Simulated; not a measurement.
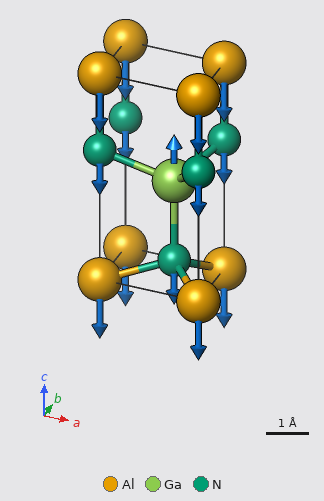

Normal modes of solid AlGaN₂, at the zone centre. The optical levels lie at 191 (×2), 425, 576 (×2), 605, 647 (×2), 720 cm⁻¹. One mode is drawn. The blue arrows give the relative displacements of the atoms. Style: ball-and-stick. Shown: the cell of the calculation, slightly off an axis.

Method: DFT r2SCAN, scalar-relativistic, plane waves, PAW. Settings: plane-wave cutoff 500 eV; k-point mesh 12 × 12 × 6; occupations gaussian; smearing width 0.05 eV; no spin polarisation.

Frequencies are those without the non-analytic (LO–TO) term.

**To which level does it belong?**

The level at 425 cm⁻¹. This is the A₁ mode, optical level 2 of 6, counted from below, infrared- and Raman-active by symmetry. The Al and N (1a) and N (1c) sublattices move against the Ga sublattice, along c; it stretches the Ga–N bonds (1.96 Å); the kinetic energy is shared as Ga 44 %, Al 35 %, N 21 %.

A run of the r2SCAN phonon calculation behind this needed 72 s of wall time on 2 threads of Intel Xeon 6975P-C (Granite Rapids), with a peak memory of 0.96 GiB. The host was shared with other jobs. The program was a development build.
